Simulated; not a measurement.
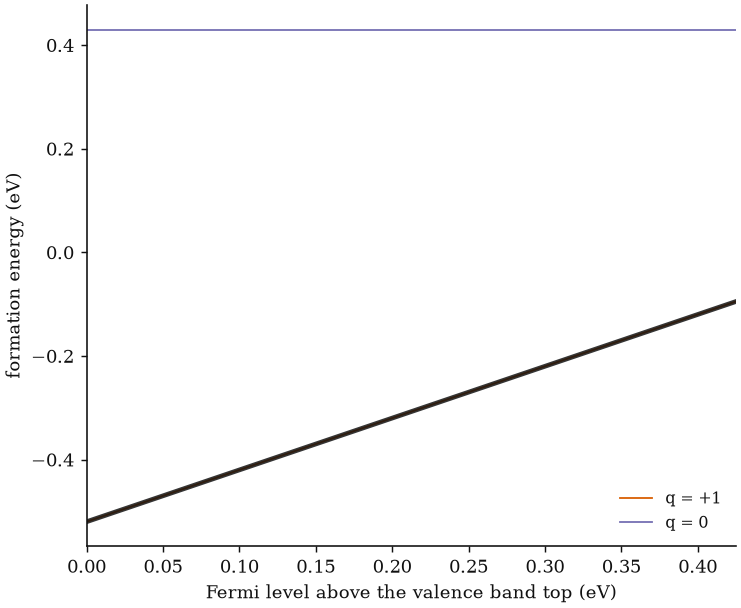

Method: charge states of a point defect in a periodic supercell, each relaxed, energies over the elements' standard states with the Fermi level at the host's valence band top, point-charge and potential alignment terms added, no band filling term, levels over that top; plane waves with PAW datasets; energies extrapolated to zero smearing. Level: PBEsol, allowed.

host atoms in supercell 32; wave cutoff 420 eV; k mesh 3×3×3; occupations Gaussian; smearing width 0.02 eV; k shift (0, 0, 0) (mesh steps); start displacement 0.06 Å; defect kind substitution; removed element As; added element Se; defect place (0.75, 0.75, 0.75) (fraction of the host cell vector); host gap 0.425 eV; static dielectric xx yy zz (16.2, 16.2, 16.2).

Cell as given: a = 4.001 Å, b = 4.001 Å, c = 4.001 Å, α = 60.00°, β = 60.00°, γ = 60.00°; 2 atoms.

Caption: Formation energy of each charge state against the Fermi level for substitution (removed As, added Se) in GaAs. The thick line follows the lowest charge state; the axis spans the host's computed gap.

Of the charges run, +1 is the lowest at every Fermi level in the gap, so no transition level between them lies inside it. Of the charges run, the lowest is +1 at the valence band top, +1 at mid-gap and +1 at the conduction band bottom, 0.42 eV higher. With the Fermi level at mid-gap the formation energy is −0.3 eV against the elements' standard states.

Keep in mind: a crossing between the sampled k points may be missed; charged cell in a neutralising background; coarse k mesh; narrow smearing for a metal; odd k mesh can miss points on the zone edge; potential alignment in doubt; random start near the defect, other minima possible; small supercell; starting moments lost.

Wall times with 32 atoms in the input: PBEsol single point, 45 s; PBEsol relaxation (2 runs), 5.9 to 20 min each. They ran on 4 threads of Intel Xeon Platinum 8259CL (Skylake/Cascade Lake). Launch command: `dft run input.yaml --threads 4 --pin off --max-ram 8192MiB --backend cpu --events-out ev --progress --plain --runs-dir out`. Each time covers all that its run computed. The machines were shared with other jobs. The program was a development build.
